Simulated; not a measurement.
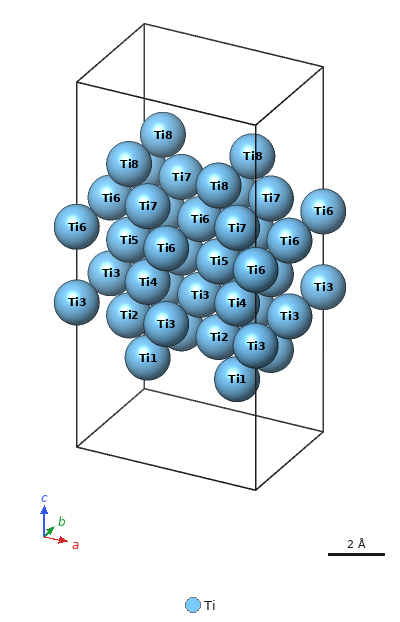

**Figure 1.** The starting structure (spheres-only view of the 2 × 2 repeat of the cell, with the vacuum cut short, seen slightly off an axis; atoms are numbered from 1 in the order of the input). An atom can appear more than once, as a periodic image.

**Ti: geometry relaxation (part 1 of 2)**

System: Ti (slab, 8 atoms in the cell).
Method: DFT r2SCAN, scalar-relativistic, plane waves, PAW, no spin polarisation.

The structure derives from an entry of the Crystallography Open Database. The input holds or restrains some coordinates. It belongs to a series of runs on one base structure; here: clean slab, lower half held. Figures and captions count atoms from 1; the log counts them from 0 in places.

The input:
```yaml
crystal:
  lattice:
    - [4.5987251517, 0.0, 0.0]
    - [-2.2993625758, 3.9826128064, 0.0]
    - [0.0, 0.0, 23.5709758852]
  atoms:
    - { symbol: Ti, position: [0.6666666667, 0.3333333333, 0.3606129861] }
    - { symbol: Ti, position: [0.3333333333, 0.6666666667, 0.4004378472] }
    - { symbol: Ti, position: [0.0, 0.0, 0.4402627083] }
    - { symbol: Ti, position: [0.6666666667, 0.3333333333, 0.4800875694] }
    - { symbol: Ti, position: [0.3333333333, 0.6666666667, 0.5199124306] }
    - { symbol: Ti, position: [0.0, 0.0, 0.5597372917] }
    - { symbol: Ti, position: [0.6666666667, 0.3333333333, 0.5995621528] }
    - { symbol: Ti, position: [0.3333333333, 0.6666666667, 0.6393870139] }
basis:
  ecutwfc: 500
kpoints:
  mp_grid: { grid: [9, 9, 1] }
hamiltonian:
  xc: r2scan
scf:
  occupations: { method: gaussian, width: 0.1 }
output:
  forces: true
  eigenvalues: true
  write_density: true
  write_potential: true
  elf: true
  volumetric_format: npy
relax:
  adjacent_minimum: "off"
  f_tol: 0.03
  max_steps: 70
  constraints: [{ sites: [0, 1, 2, 3] }]
efield:
  axis: 3
  dipole_correction: true
  ramp_width: 0.04
```

Machine: 4 threads of Intel Xeon (Granite Rapids), 192 GiB of memory available, shared host.

Launched with:
```bash
dft run input.yaml --threads 4 --pin off --max-ram 10240MiB --backend cpu --events-out ev --progress --plain --runs-dir out
```

Log:
```
Engine: dft, x86_64-unknown-linux-gnu
Pseudopotentials: kind: paw
Pseudopotential: Ti, paw, valence charge 12, recommended cutoff 500 eV (meta_gga), Ti.paw
Functional definition: r2SCAN
  parameter k0 = 0.174
  parameter k1 = 0.065
  parameter a1 = 4.9479
  exchange = r2scan_x(k0 = k0, k1 = k1, a1 = a1)
  correlation = r2scan_c
Crystal: 8 atoms, lattice volume = 431.701 Å³
Basis set: ecut = 500 eV, 11071 PW (Γ), exchange–correlation on 144×144×720 points (64 copies of the dense FFT grid, shifted against one another)
Bands: 58, of which v1, the nominal top of the filled ones, is band 48 counted from 1 (47 counted from 0)
Symmetry: 6 space group operations
k-points: 12 of 81 (time reversal used)
Non-local potential: Ti, projectors of the file, l = 0: 3, l = 1: 2, l = 2: 3, l = 3: 1
PAW form: soft (Blöchl's): semilocal exchange-correlation on the pseudo side does not see the compensation charge
PAW frozen core: Ti, regenerated for the run's functional (the file was generated under x = pbe(κ = 0.804, μ = 0.2195149727645171), c = pbe(β = 0.06672455060314922))
PAW one-centre angular grid: Ti, 590 points (default); XC on 160 Gauss nodes
Initial density: superposition of atomic densities (neutral atoms: chi_scale 0, normalization atom), corrected by the library's trained network
Initial wavefunctions: pseudopotential atomic-orbital guess
Functional: x = r2scan, c = r2scan; τ floored in thin density (d = 2e-4 eV/Å³)
SCF iter   1: F=—  HF=-20028.493493 eV  |F-HF|=—  |Δ(HF+E_count)|=         —  Δρ=1.23e-2  dr2=9.99e-1  dr2_τ=7.62e-2  ethr=1.77e-3  p=0.000 e·Å  D=1.76e-13 V/Å  ΔV_dip=-0.00 eV  dr2_dipole=2.38e-8  V_vac-E_F(+/−)=3.12/3.12 eV  ⟨swp⟩=10.6  Hψ=3401  notcnv=0
efield: sawtooth ramp at fractional position 0.9800 (placed from the atoms, in the widest stretch of the axis that holds none; the zero of the levels goes with the place), width 0.0400; the density the first Hamiltonian is built on has a dipole p = 0.000 e·Å; the dipole correction subtracts the counter field D = 1.76e-13 V/Å, which shifts the + side's vacuum level by -0.00 eV against the − side's; the planar-averaged density in the ramp window peaks in size at 1.9e-5 e/Å³
preconditioner: auto → LDOS  [metal: Δε(μ)=0.022 eV  Ē_g=2.101 eV  σ=0.100 eV  W_gap=0.13  n_scr=80 (ndim 8)  ℏωp=10.1 eV  f_vac=0.579  D(μ)=13.93/eV (n_scr^D=96)  β→1.0]
SCF iter   2: F=—  HF=-20028.641244 eV  |F-HF|=—  |Δ(HF+E_count)|=   1.48e-1  Δρ=7.54e-3  dr2=2.84e-1  dr2_τ=3.19e-2  ethr=1.04e-3  p=-0.000 e·Å  D=-2.73e-5 V/Å  ΔV_dip=0.00 eV  dr2_dipole=7.74e-8  V_vac-E_F(+/−)=3.27/3.27 eV  ⟨swp⟩=3.5  Hψ=1387  notcnv=0  defer=10
SCF iter   3: F=—  HF=-20028.625469 eV  |F-HF|=—  |Δ(HF+E_count)|=   1.58e-2  Δρ=2.47e-3  dr2=4.04e-2  dr2_τ=9.90e-4  ethr=2.96e-4  p=-0.000 e·Å  D=-1.41e-5 V/Å  ΔV_dip=0.00 eV  dr2_dipole=1.24e-10  V_vac-E_F(+/−)=3.28/3.28 eV  ⟨swp⟩=3.1  Hψ=1503  notcnv=0  defer=10
SCF iter   4: F=—  HF=-20028.626872 eV  |F-HF|=—  |Δ(HF+E_count)|=   1.40e-3  Δρ=1.07e-3  dr2=1.84e-2  dr2_τ=3.11e-4  ethr=4.21e-5  p=0.000 e·Å  D=4.37e-6 V/Å  ΔV_dip=-0.00 eV  dr2_dipole=2.69e-9  V_vac-E_F(+/−)=3.38/3.38 eV  ⟨swp⟩=2.2  Hψ=904  notcnv=0  defer=10
SCF iter   5: F=—  HF=-20028.626287 eV  |F-HF|=—  |Δ(HF+E_count)|=   5.85e-4  Δρ=4.16e-4  dr2=2.52e-3  dr2_τ=2.82e-5  ethr=1.92e-5  p=0.000 e·Å  D=3.89e-6 V/Å  ΔV_dip=-0.00 eV  dr2_dipole=6.66e-10  V_vac-E_F(+/−)=3.39/3.39 eV  ⟨swp⟩=1.5  Hψ=733  notcnv=0  defer=10
SCF iter   6: F=—  HF=-20028.626319 eV  |F-HF|=—  |Δ(HF+E_count)|=   3.22e-5  Δρ=1.65e-4  dr2=2.71e-4  dr2_τ=1.38e-5  ethr=2.63e-6  p=0.000 e·Å  D=5.67e-7 V/Å  ΔV_dip=-0.00 eV  dr2_dipole=1.57e-10  V_vac-E_F(+/−)=3.39/3.39 eV  ⟨swp⟩=1.9  Hψ=795  notcnv=0  defer=10
SCF iter   7: F=—  HF=-20028.626332 eV  |F-HF|=—  |Δ(HF+E_count)|=   1.25e-5  Δρ=5.15e-5  dr2=3.16e-5  dr2_τ=6.39e-7  ethr=2.82e-7  p=-0.000 e·Å  D=-1.80e-7 V/Å  ΔV_dip=0.00 eV  dr2_dipole=1.03e-10  V_vac-E_F(+/−)=3.39/3.39 eV  ⟨swp⟩=2.0  Hψ=881  notcnv=0  defer=10
SCF iter   8: F=-20028.626333 eV  HF=-20028.626333 eV  |F-HF|=8.46e-7  |Δ(HF+E_count)|=   1.76e-6  Δρ=1.01e-5  dr2=1.10e-6  dr2_τ=3.23e-8  ethr=2.34e-8  p=-0.000 e·Å  D=-6.48e-8 V/Å  ΔV_dip=0.00 eV  dr2_dipole=4.90e-12  V_vac-E_F(+/−)=3.39/3.39 eV  ⟨swp⟩=22.1  Hψ=6896  notcnv=0
SCF 1 converged in 8 iterations: F = -20028.626333 eV  dr2 = 1.10e-6
  greatest PAW one-centre occupation: 1.000 electrons in one spin orbital (limit 2), on the Ti atom at site 7 (counted from 0), in its partial waves of l = 1
relax step   1: F+E_penalty+E_count = -20028.62633263 eV  Δ(F+E_penalty+E_count) = +0.000e0 eV  max|allowed force component| = 1.102e0 eV/Å  Δτ_max = 0.0000 Å  (8 SCF iters, dr2 threshold 2.25e-5 eV, accepted)
Initial density: handed on by an earlier stage of this run
Initial wavefunctions: those handed on with the density
SCF iter   1: F=—  HF=-20028.013053 eV  |F-HF|=—  |Δ(HF+E_count)|=         —  Δρ=1.51e-2  dr2=5.89e0  dr2_τ=4.73e0  ethr=3.10e-3  p=-0.000 e·Å  D=-1.01e-7 V/Å  ΔV_dip=0.00 eV  dr2_dipole=6.98e-1  V_vac-E_F(+/−)=3.42/3.42 eV  ⟨swp⟩=5.2  Hψ=2005  notcnv=0  defer=2
efield: sawtooth ramp at fractional position 0.9800 (handed on by an earlier solve), width 0.0400; the density the first Hamiltonian is built on has a dipole p = -0.000 e·Å; the dipole correction subtracts the counter field D = -1.01e-7 V/Å, which shifts the + side's vacuum level by +0.00 eV against the − side's; the planar-averaged density in the ramp window peaks in size at 6.7e-7 e/Å³
preconditioner: auto → LDOS  [metal: Δε(μ)=0.027 eV  Ē_g=2.140 eV  σ=0.100 eV  W_gap=0.15  n_scr=80 (ndim 8)  ℏωp=10.1 eV  f_vac=0.584  D(μ)=14.71/eV (n_scr^D=108)  β→1.0]
SCF iter   2: F=—  HF=-20028.967492 eV  |F-HF|=—  |Δ(HF+E_count)|=   9.54e-1  Δρ=6.99e-3  dr2=5.51e-1  dr2_τ=4.45e-2  ethr=3.10e-3  p=0.044 e·Å  D=1.84e-2 V/Å  ΔV_dip=-0.43 eV  dr2_dipole=1.06e-2  V_vac-E_F(+/−)=2.94/3.37 eV  ⟨swp⟩=2.2  Hψ=1101  notcnv=0  defer=14
SCF iter   3: F=—  HF=-20028.941956 eV  |F-HF|=—  |Δ(HF+E_count)|=   2.55e-2  Δρ=2.37e-3  dr2=1.03e-1  dr2_τ=1.36e-3  ethr=5.74e-4  p=0.013 e·Å  D=5.26e-3 V/Å  ΔV_dip=-0.12 eV  dr2_dipole=1.16e-2  V_vac-E_F(+/−)=3.22/3.35 eV  ⟨swp⟩=2.0  Hψ=980  notcnv=0  defer=14
SCF iter   4: F=—  HF=-20028.940308 eV  |F-HF|=—  |Δ(HF+E_count)|=   1.65e-3  Δρ=8.87e-4  dr2=5.46e-3  dr2_τ=2.71e-4  ethr=1.07e-4  p=0.010 e·Å  D=4.33e-3 V/Å  ΔV_dip=-0.10 eV  dr2_dipole=3.99e-4  V_vac-E_F(+/−)=3.25/3.35 eV  ⟨swp⟩=2.4  Hψ=974  notcnv=0  defer=14
SCF iter   5: F=—  HF=-20028.939944 eV  |F-HF|=—  |Δ(HF+E_count)|=   3.64e-4  Δρ=2.82e-4  dr2=8.88e-4  dr2_τ=1.39e-5  ethr=5.69e-6  p=0.008 e·Å  D=3.31e-3 V/Å  ΔV_dip=-0.08 eV  dr2_dipole=1.38e-4  V_vac-E_F(+/−)=3.27/3.34 eV  ⟨swp⟩=2.6  Hψ=1214  notcnv=0  defer=13
SCF iter   6: F=—  HF=-20028.940072 eV  |F-HF|=—  |Δ(HF+E_count)|=   1.28e-4  Δρ=1.63e-4  dr2=2.34e-4  dr2_τ=3.81e-6  ethr=9.25e-7  p=0.007 e·Å  D=3.09e-3 V/Å  ΔV_dip=-0.07 eV  dr2_dipole=3.02e-5  V_vac-E_F(+/−)=3.27/3.35 eV  ⟨swp⟩=1.6  Hψ=764  notcnv=0  defer=13
SCF iter   7: F=-20028.940068 eV  HF=-20028.940087 eV  |F-HF|=1.91e-5  |Δ(HF+E_count)|=   1.48e-5  Δρ=5.54e-5  dr2=2.55e-5  dr2_τ=2.33e-7  ethr=7.91e-8  p=0.007 e·Å  D=2.78e-3 V/Å  ΔV_dip=-0.07 eV  dr2_dipole=1.49e-6  V_vac-E_F(+/−)=3.28/3.34 eV  ⟨swp⟩=23.7  Hψ=7013  notcnv=0
SCF 2 converged in 7 iterations: F = -20028.940068 eV  dr2 = 2.55e-5
[... from here on the iterations of each SCF are left out, up to the last one ...]
  Residual-converged pass: ⟨swp⟩=1.1  Hψ=745  notcnv=0  max |occ|·‖R‖ = 7.0e-9 eV (tolerance 1.0e-8 eV)  dr2=2.55e-5  dr2_τ=2.33e-7  dr2_onsite=1.30e-6  max |Δocc| = 6.7e-11
relax step   2: F+E_penalty+E_count = -20028.94006814 eV  Δ(F+E_penalty+E_count) = -3.137e-1 eV  max|allowed force component| = 4.087e-1 eV/Å  Δτ_max = 0.1949 Å  (7 SCF iters, dr2 threshold 7.59e-5 eV, accepted)
efield: sawtooth ramp at fractional position 0.9800 (handed on by an earlier solve), width 0.0400; the density the first Hamiltonian is built on has a dipole p = 0.007 e·Å; the dipole correction subtracts the counter field D = 2.78e-3 V/Å, which shifts the + side's vacuum level by -0.07 eV against the − side's; the planar-averaged density in the ramp window peaks in size at 2.4e-7 e/Å³
preconditioner: auto → LDOS  [metal: Δε(μ)=0.027 eV  Ē_g=2.121 eV  σ=0.100 eV  W_gap=0.15  n_scr=80 (ndim 8)  ℏωp=10.1 eV  f_vac=0.581  D(μ)=17.31/eV (n_scr^D=122)  β→1.0]
SCF 3 converged in 8 iterations: F = -20028.977063 eV  dr2 = 4.94e-7
relax step   3: F+E_penalty+E_count = -20028.97706321 eV  Δ(F+E_penalty+E_count) = -3.700e-2 eV  max|allowed force component| = 1.999e-1 eV/Å  Δτ_max = 0.1290 Å  (8 SCF iters, dr2 threshold 1.04e-5 eV, accepted)
efield: sawtooth ramp at fractional position 0.9800 (handed on by an earlier solve), width 0.0400; the density the first Hamiltonian is built on has a dipole p = 0.008 e·Å; the dipole correction subtracts the counter field D = 3.19e-3 V/Å, which shifts the + side's vacuum level by -0.08 eV against the − side's; the planar-averaged density in the ramp window peaks in size at 9.0e-7 e/Å³
preconditioner: auto → LDOS  [metal: Δε(μ)=0.029 eV  Ē_g=2.133 eV  σ=0.100 eV  W_gap=0.16  n_scr=80 (ndim 8)  ℏωp=10.1 eV  f_vac=0.582  D(μ)=17.05/eV (n_scr^D=122)  β→1.0]
SCF 4 converged in 8 iterations: F = -20028.975893 eV  dr2 = 1.04e-6
relax step   4: F+E_penalty+E_count = -20028.97589283 eV  Δ(F+E_penalty+E_count) = +1.170e-3 eV  max|allowed force component| = 2.388e-1 eV/Å  Δτ_max = 0.0958 Å  (8 SCF iters, dr2 threshold 5.50e-6 eV, rejected (line search))
efield: sawtooth ramp at fractional position 0.9800 (handed on by an earlier solve), width 0.0400; the density the first Hamiltonian is built on has a dipole p = -0.002 e·Å; the dipole correction subtracts the counter field D = -7.42e-4 V/Å, which shifts the + side's vacuum level by +0.02 eV against the − side's; the planar-averaged density in the ramp window peaks in size at 5.7e-7 e/Å³
preconditioner: auto → LDOS  [metal: Δε(μ)=0.011 eV  Ē_g=2.133 eV  σ=0.100 eV  W_gap=0.06  n_scr=80 (ndim 8)  ℏωp=10.1 eV  f_vac=0.581  D(μ)=17.08/eV (n_scr^D=122)  β→1.0]
SCF 5 converged in 9 iterations: F = -20028.984772 eV  dr2 = 6.70e-8
relax step   5: F+E_penalty+E_count = -20028.98477215 eV  Δ(F+E_penalty+E_count) = -7.709e-3 eV  max|allowed force component| = 3.561e-2 eV/Å  Δτ_max = 0.0431 Å  (9 SCF iters, accepted)
efield: sawtooth ramp at fractional position 0.9800 (handed on by an earlier solve), width 0.0400; the density the first Hamiltonian is built on has a dipole p = 0.004 e·Å; the dipole correction subtracts the counter field D = 1.74e-3 V/Å, which shifts the + side's vacuum level by -0.04 eV against the − side's; the planar-averaged density in the ramp window peaks in size at 5.4e-7 e/Å³
preconditioner: auto → LDOS  [metal: Δε(μ)=0.039 eV  Ē_g=2.123 eV  σ=0.100 eV  W_gap=0.22  n_scr=80 (ndim 8)  ℏωp=10.1 eV  f_vac=0.581  D(μ)=17.32/eV (n_scr^D=122)  β→1.0]
SCF 6 converged in 10 iterations: F = -20028.985427 eV  dr2 = 1.05e-8
relax step   6: F+E_penalty+E_count = -20028.98542737 eV  Δ(F+E_penalty+E_count) = -6.552e-4 eV  max|allowed force component| = 6.144e-2 eV/Å  Δτ_max = 0.0434 Å  (10 SCF iters, accepted)
efield: sawtooth ramp at fractional position 0.9800 (handed on by an earlier solve), width 0.0400; the density the first Hamiltonian is built on has a dipole p = 0.003 e·Å; the dipole correction subtracts the counter field D = 1.30e-3 V/Å, which shifts the + side's vacuum level by -0.03 eV against the − side's; the planar-averaged density in the ramp window peaks in size at 5.9e-7 e/Å³
preconditioner: auto → LDOS  [metal: Δε(μ)=0.032 eV  Ē_g=2.133 eV  σ=0.100 eV  W_gap=0.18  n_scr=80 (ndim 8)  ℏωp=10.1 eV  f_vac=0.581  D(μ)=16.86/eV (n_scr^D=120)  β→1.0]
SCF 7 converged in 8 iterations: F = -20028.985777 eV  dr2 = 6.52e-8
relax step   7: F+E_penalty+E_count = -20028.98577722 eV  Δ(F+E_penalty+E_count) = -3.498e-4 eV  max|allowed force component| = 4.422e-3 eV/Å  Δτ_max = 0.0122 Å  (8 SCF iters, accepted)
iter 1 solved again at ethr=6.84e-11 eV; its pass at ethr=3.10e-3 eV (dr2=6.57e-8 eV) is discarded
SCF iter   1: F=—  HF=-20028.985777 eV  |F-HF|=—  |Δ(HF+E_count)|=         —  Δρ=2.70e-6  dr2=6.52e-8  dr2_τ=1.53e-9  ethr=6.84e-11  p=0.003 e·Å  D=1.40e-3 V/Å  ΔV_dip=-0.03 eV  dr2_dipole=2.92e-9  V_vac-E_F(+/−)=3.28/3.31 eV  ⟨swp⟩=1.0  Hψ=2549  notcnv=0
efield: sawtooth ramp at fractional position 0.9800 (kept from the solve that this one continues, or follows in the run), width 0.0400; the density the first Hamiltonian is built on has a dipole p = 0.003 e·Å; the dipole correction subtracts the counter field D = 1.40e-3 V/Å, which shifts the + side's vacuum level by -0.03 eV against the − side's; the planar-averaged density in the ramp window peaks in size at 5.8e-7 e/Å³
preconditioner: auto → LDOS  [metal: Δε(μ)=0.032 eV  Ē_g=2.130 eV  σ=0.100 eV  W_gap=0.18  n_scr=80 (ndim 8)  ℏωp=10.1 eV  f_vac=0.581  D(μ)=16.94/eV (n_scr^D=120)  β→1.0]
SCF iter   2: F=-20028.985777 eV  HF=-20028.985777 eV  |F-HF|=1.97e-8  |Δ(HF+E_count)|=   1.36e-8  Δρ=1.80e-6  dr2=2.66e-8  dr2_τ=5.51e-10  ethr=6.80e-11  p=0.003 e·Å  D=1.40e-3 V/Å  ΔV_dip=-0.03 eV  dr2_dipole=7.48e-10  V_vac-E_F(+/−)=3.28/3.31 eV  ⟨swp⟩=10.2  Hψ=4209  notcnv=0
SCF 8 converged in 2 iterations: F = -20028.985777 eV  dr2 = 2.66e-8
```

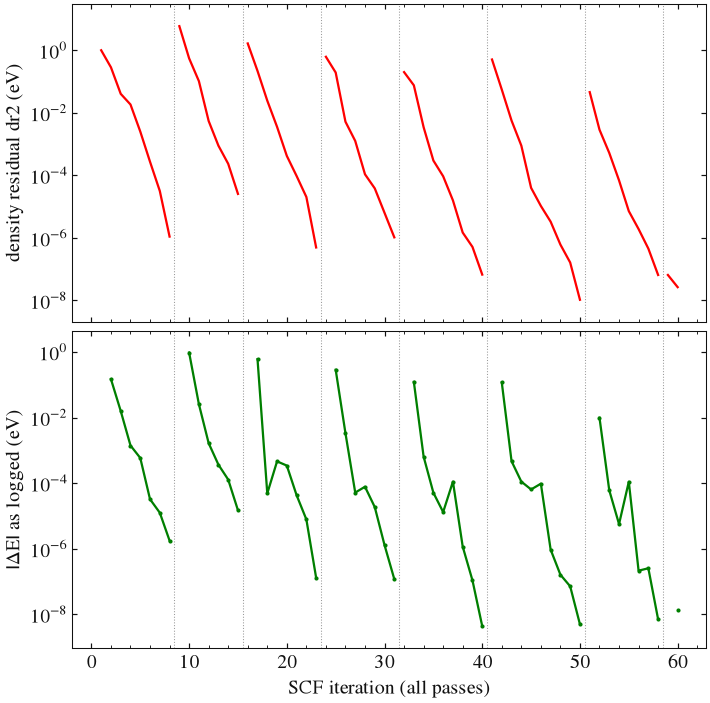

**Figure 2.** Convergence of the self-consistent field: density residual dr2 and size of the energy change against the SCF iteration. Dotted lines part the SCF passes that the log prints in full.

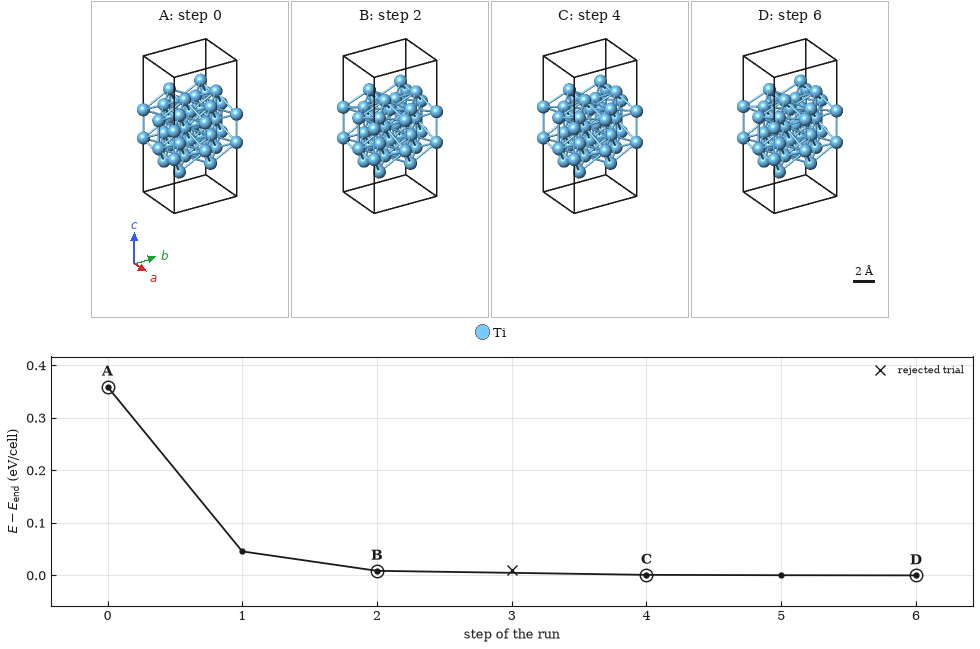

**Figure 3.** Frames of the restrained relaxation (ball-and-stick view of the 2 × 2 repeat of the cell, with the vacuum cut short, seen slightly off an axis) above the curves, on which the letters mark them (the first geometry is step 0 here and step 1 in the log).

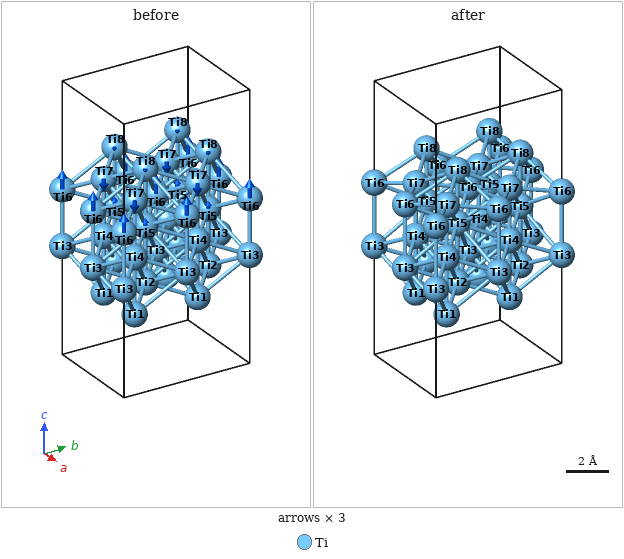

**Figure 4.** Before (left) and after (right) the restrained relaxation, at one scale (ball-and-stick view of the 2 × 2 repeat of the cell, with the vacuum cut short, seen slightly off an axis). The blue arrows give the displacements, magnified 3 times. The energy falls by 0.359 eV per cell of the calculation in 6 geometry steps. The largest force component left free by the constraints goes from 1.1 to 0.0044 eV/Å. The line search rejected the trial step at point 3 (counted from 0) and went back. The largest move is that of Ti6, 0.33 Å. The lattice vectors keep their values. Among the contacts that change: Ti3–Ti6 2.816 → 3.144 Å, Ti4–Ti7 2.816 → 2.600 Å, Ti6–Ti8 3.252 → 3.042 Å, Ti5–Ti8 2.816 → 2.628 Å. (Atoms are counted from 1 in the order of the input.)
